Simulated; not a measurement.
**What a change does: single-point calculation on CaPtO3**

System: CaPtO3 (Cmcm, 10 atoms in the cell).
Method of run A: DFT with PBE, PAW plane waves, no spin polarisation.

The structure derives from an entry of the Crystallography Open Database. Text and figures count atoms from 1; the logs count them from 0 in places.

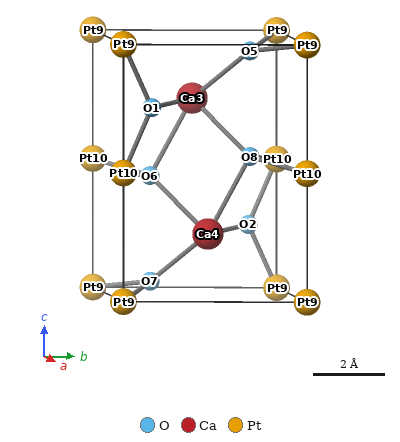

Figure 1. The structure (ball-and-stick view of the cell of the calculation, seen slightly off an axis; atoms are numbered from 1 in the order of the input).

### Input, run A
```yaml
crystal:
  lattice:
    - [3.118428, 0.0, 0.0]
    - [1.559214, -4.948428, 0.0]
    - [0.0, 0.0, -7.334677]
  atoms:
    - { symbol: O, position: [0.916, 0.168, 0.75] }
    - { symbol: O, position: [0.084, 0.832, 0.25] }
    - { symbol: Ca, position: [0.2508, 0.4984, 0.75] }
    - { symbol: Ca, position: [0.7492, 0.5016, 0.25] }
    - { symbol: O, position: [0.6245, 0.751, 0.9553] }
    - { symbol: O, position: [0.3755, 0.249, 0.4553] }
    - { symbol: O, position: [0.3755, 0.249, 0.0447] }
    - { symbol: O, position: [0.6245, 0.751, 0.5447] }
    - { symbol: Pt, position: [0.0, 0.0, 0.0] }
    - { symbol: Pt, position: [0.0, 0.0, 0.5] }
  symmetry: { tolerance: 0.0003 }
kpoints:
  mp_grid: { grid: [6, 6, 3], shift: [0, 0, 0] }
magnetization:
  spin_polarized: false
scf:
  occupations: { method: fermi_dirac, width: 0.0745 }
hamiltonian:
  pseudopotentials: { kind: paw }
  xc: pbe
basis:
  ecutwfc: 420
output:
  forces: true
  stress: true
  eigenvalues: true
  write_density: true
  write_potential: true
  elf: true
  volumetric_format: npy
```

Launched with:
```bash
dft run input.yaml --threads 1 --pin off --max-ram 2560MiB --backend cpu --events-out ev --progress --plain --runs-dir out
```

Hardware: 1 thread of Intel Xeon (Granite Rapids), 64 GiB of memory available, shared host.

### Output, shortened to warnings, some set-up lines, iterations and results (run A)
```
Basis set: ecut = 420 eV, 2217 PW (Γ), exchange–correlation on 48×72×100 points (8 copies of the dense FFT grid, shifted against one another)
Symmetry: 8 space group operations
k-points: 26 of 108
Initial density: superposition of atomic densities (neutral atoms: chi_scale 0, normalization atom), corrected by the library's trained network
[...]
SCF iter   1: F=—  HF=-32085.131406 eV  |F-HF|=—  |Δ(HF+E_count)|=         —  Δρ=5.41e-3  dr2=1.80e-2  ethr=1.77e-3  ⟨swp⟩=8.0  Hψ=6067  notcnv=0  defer=24
SCF iter   2: F=—  HF=-32085.132321 eV  |F-HF|=—  |Δ(HF+E_count)|=   9.15e-4  Δρ=2.55e-3  dr2=4.39e-3  ethr=1.95e-5  ⟨swp⟩=2.3  Hψ=2396  notcnv=0  defer=38
SCF iter   3: F=—  HF=-32085.132321 eV  |F-HF|=—  |Δ(HF+E_count)|=   1.45e-7  Δρ=6.22e-4  dr2=3.45e-4  ethr=4.77e-6  ⟨swp⟩=2.2  Hψ=1930  notcnv=0  defer=38
SCF iter   4: F=—  HF=-32085.132303 eV  |F-HF|=—  |Δ(HF+E_count)|=   1.87e-5  Δρ=1.50e-4  dr2=2.35e-5  ethr=3.75e-7  ⟨swp⟩=2.2  Hψ=2029  notcnv=0  defer=38
SCF iter   5: F=—  HF=-32085.132262 eV  |F-HF|=—  |Δ(HF+E_count)|=   4.07e-5  Δρ=4.15e-5  dr2=1.37e-6  ethr=2.56e-8  ⟨swp⟩=2.0  Hψ=1983  notcnv=0  defer=38
SCF iter   6: F=—  HF=-32085.132262 eV  |F-HF|=—  |Δ(HF+E_count)|=   4.12e-7  Δρ=1.13e-5  dr2=1.23e-7  ethr=1.49e-9  ⟨swp⟩=2.0  Hψ=2092  notcnv=0  defer=38
SCF iter   7: F=-32085.132262 eV  HF=-32085.132262 eV  |F-HF|=1.74e-9  |Δ(HF+E_count)|=   3.77e-8  Δρ=2.36e-6  dr2=4.85e-9  ethr=1.09e-10  ⟨swp⟩=13.7  Hψ=9414  notcnv=0
SCF 1 converged in 7 iterations: F = -32085.132262 eV  dr2 = 4.85e-9
SCF converged after 7 iterations
Free energy (F): -32085.132262 eV
Harris-Foulkes:  -32085.132262 eV  (|F-HF|=1.74e-9)
Internal energy: -32085.132239 eV  (E = F + TS)
E sigma→0 (E₀):  -32085.132251 eV
Entropy (-TS):   -0.000023 eV (-0.002 meV/atom)
Fermi energy:    13.245476 eV
--- Per-component energies (eV) ---
  E_band       = -692.755381
  E_kinetic    = 2886.436578
  E_local      = -7317.636716  (includes V_loc(G=0)·N_el)
  E_nonlocal   = 814.294789
  E_hartree    = 2678.750671
  E_xc         = -1243.543446
  E_vxc        = -1516.989540  (∫ρ·V_xc dr)
  E_paw        = -21570.849843  (= ΣΔE_a)
  E_vpaw       = -916.377586  (= ΣTr[D̂ρ^β])
  E_aug_tail   = 0.015351  (compensation charges beyond the density's cutoff)
  E_ewald      = -8332.599622
  E_smearing   = -0.000023  (= −TS)
  E_closure    = 0.000000  (closes the sum)
  Σ components = -32085.132262   (vs F -32085.132262, Δ=0.00e0)
--- Forces (eV/Å), atoms counted from 1 ---
  atom   1  O      0.00000000    -0.05184036     0.00000000
  atom   2  O      0.00000000     0.05184036     0.00000000
  atom   3  Ca     0.00000000    -0.20114476     0.00000000
  atom   4  Ca     0.00000000     0.20114476     0.00000000
  atom   5  O     -0.00000000     0.99623222     0.35049317
  atom   6  O      0.00000000    -0.99623222     0.35049317
  atom   7  O      0.00000000    -0.99623222    -0.35049317
  atom   8  O     -0.00000000     0.99623222    -0.35049317
  atom   9  Pt     0.00000000    -0.00000000     0.00000000
  atom  10  Pt     0.00000000    -0.00000000     0.00000000
  max |Σ_I F_I| component: 2.22e-16 eV/Å
--- Stress (GPa, compression-positive) ---
       13.942127       0.000000       0.000000
        0.000000       9.707419       0.000000
        0.000000       0.000000       5.850330
  P = ⅓ Tr σ = 9.8333 GPa (98.333 kbar)
```

For run B the input was changed thus:
```diff
+  convergence: { dr2_threshold: 1.0e-06 }
+total_charge: 1
```

Predict how the results change.

The total energies belong to different systems, so their difference says nothing on which is more stable or more accurate. The pressure goes from 9.83 to 12.06 GPa. The largest force goes from 1.056 to 0.760 eV/Å. A charged cell is computed with a uniform neutralising background, so its energy and pressure depend on the cell and aren't those of a real crystal. The SCF takes 8 iterations against 7.

### Output, shortened to warnings, some set-up lines, iterations and results (run B)
```
Warning: scf.convergence.dr2_threshold = 1e-6 eV is looser than this run's default, which is 1e-7 eV or tighter. The error in the forces grows as the threshold's square root, so leave the key out unless less accurate forces are enough
Warning: output.stress: scf.convergence.dr2_threshold = 1e-6 eV is looser than the 1e-9 eV advised for a printed stress (1e-10 eV for each atom of the cell: 10). What an SCF threshold leaves in a stress goes as its square root, and in the free energy as the threshold itself, and one threshold admits the most on a small cell: of the crystals measured, under no hybrid functional and no lock of the …
Basis set: ecut = 420 eV, 2217 PW (Γ), exchange–correlation on 48×72×100 points (8 copies of the dense FFT grid, shifted against one another)
Symmetry: 8 space group operations
k-points: 26 of 108
Initial density: superposition of atomic densities (neutral atoms scaled as one to the charged cell's electrons: chi_scale 0, normalization atom), corrected by the library's trained network
[...]
SCF iter   1: F=—  HF=-32097.704542 eV  |F-HF|=—  |Δ(HF+E_count)|=         —  Δρ=3.13e-2  dr2=1.21e0  ethr=1.77e-3  ⟨swp⟩=7.8  Hψ=6019  notcnv=0  defer=24
SCF iter   2: F=—  HF=-32097.456859 eV  |F-HF|=—  |Δ(HF+E_count)|=   2.48e-1  Δρ=1.43e-2  dr2=3.05e-1  ethr=1.33e-3  ⟨swp⟩=2.0  Hψ=1854  notcnv=0  defer=96
SCF iter   3: F=—  HF=-32097.388432 eV  |F-HF|=—  |Δ(HF+E_count)|=   6.84e-2  Δρ=3.06e-3  dr2=1.48e-2  ethr=3.36e-4  ⟨swp⟩=2.5  Hψ=2487  notcnv=0  defer=96
SCF iter   4: F=—  HF=-32097.386726 eV  |F-HF|=—  |Δ(HF+E_count)|=   1.71e-3  Δρ=8.84e-4  dr2=1.70e-3  ethr=1.63e-5  ⟨swp⟩=2.8  Hψ=2702  notcnv=0  defer=96
SCF iter   5: F=—  HF=-32097.386773 eV  |F-HF|=—  |Δ(HF+E_count)|=   4.76e-5  Δρ=3.59e-4  dr2=2.31e-4  ethr=1.87e-6  ⟨swp⟩=2.5  Hψ=2031  notcnv=0  defer=96
SCF iter   6: F=—  HF=-32097.386760 eV  |F-HF|=—  |Δ(HF+E_count)|=   1.30e-5  Δρ=1.08e-4  dr2=1.76e-5  ethr=2.54e-7  ⟨swp⟩=2.0  Hψ=1978  notcnv=0  defer=96
SCF iter   7: F=—  HF=-32097.386761 eV  |F-HF|=—  |Δ(HF+E_count)|=   1.09e-6  Δρ=2.84e-5  dr2=1.11e-6  ethr=1.94e-8  ⟨swp⟩=2.2  Hψ=2051  notcnv=0  defer=96
SCF iter   8: F=-32097.386761 eV  HF=-32097.386761 eV  |F-HF|=3.19e-8  |Δ(HF+E_count)|=   1.16e-7  Δρ=9.03e-6  dr2=1.73e-7  ethr=1.10e-9  ⟨swp⟩=14.5  Hψ=10556  notcnv=0
SCF 1 converged in 8 iterations: F = -32097.386761 eV  dr2 = 1.73e-7
SCF converged after 8 iterations
Free energy (F): -32097.386761 eV
Harris-Foulkes:  -32097.386761 eV  (|F-HF|=3.19e-8)
Internal energy: -32097.278396 eV  (E = F + TS)
E sigma→0 (E₀):  -32097.332579 eV
Entropy (-TS):   -0.108365 eV (-10.837 meV/atom)
Fermi energy:    11.973332 eV
--- Per-component energies (eV) ---
  E_band       = -721.100359
  E_kinetic    = 2861.076132
  E_local      = -7293.849342  (includes V_loc(G=0)·N_el)
  E_nonlocal   = 808.397393
  E_hartree    = 2657.810521
  E_xc         = -1232.051373
  E_vxc        = -1501.863145  (∫ρ·V_xc dr)
  E_paw        = -21566.077269  (= ΣΔE_a)
  E_vpaw       = -910.487567  (= ΣTr[D̂ρ^β])
  E_aug_tail   = 0.015164  (compensation charges beyond the density's cutoff)
  E_ewald      = -8332.599622
  E_smearing   = -0.108365  (= −TS)
  E_closure    = 0.000000  (closes the sum)
  E_deformation_potential = 20.622482  (in the stress; not in F)
  Σ components = -32097.386761   (vs F -32097.386761, Δ=0.00e0)
--- Forces (eV/Å), atoms counted from 1 ---
  atom   1  O      0.00000000     0.76037045     0.00000000
  atom   2  O      0.00000000    -0.76037045     0.00000000
  atom   3  Ca     0.00000000    -0.26724942     0.00000000
  atom   4  Ca     0.00000000     0.26724942     0.00000000
  atom   5  O     -0.00000000     0.28115301     0.33713831
  atom   6  O     -0.00000000    -0.28115301     0.33713831
  atom   7  O     -0.00000000    -0.28115301    -0.33713831
  atom   8  O     -0.00000000     0.28115301    -0.33713831
  atom   9  Pt     0.00000000     0.00000000     0.00000000
  atom  10  Pt     0.00000000     0.00000000     0.00000000
  max |Σ_I F_I| component: 1.39e-17 eV/Å
--- Stress (GPa, compression-positive) ---
       15.882870       0.000000       0.000000
        0.000000      13.052110       0.000000
        0.000000       0.000000       7.256916
  P = ⅓ Tr σ = 12.0640 GPa (120.640 kbar)
```

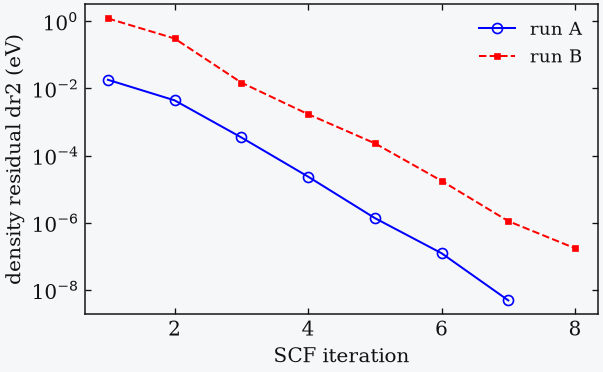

Figure 2. Convergence of the two runs: density residual dr2 against the SCF iteration. Run A takes 7 iterations in all, and run B takes 8.

### The two runs side by side

| quantity | run A | run B |
| --- | --- | --- |
| outcome | converged | converged |
| free energy per atom (eV) | −3208.5132 | −3209.7387 |
| energy per atom, smearing taken to zero (eV) | −3208.5132 | −3209.7333 |
| pressure (GPa) | 9.83 | 12.06 |
| largest force (eV/Å) | 1.056 | 0.760 |
| SCF iterations | 7 | 8 |
| irreducible k-points | 26 | 26 |
| plane waves at Γ | 2217 | 2217 |
| wall time (shared host) | 6.6 s | 8.8 s |

For both runs: Spin–orbit coupling is left out, which matters for Pt. For run B: Warnings: the SCF threshold is loose for the printed forces; the SCF threshold is looser than advised for the printed stress. The cell holds an odd number of electrons but the run has no spin polarisation.
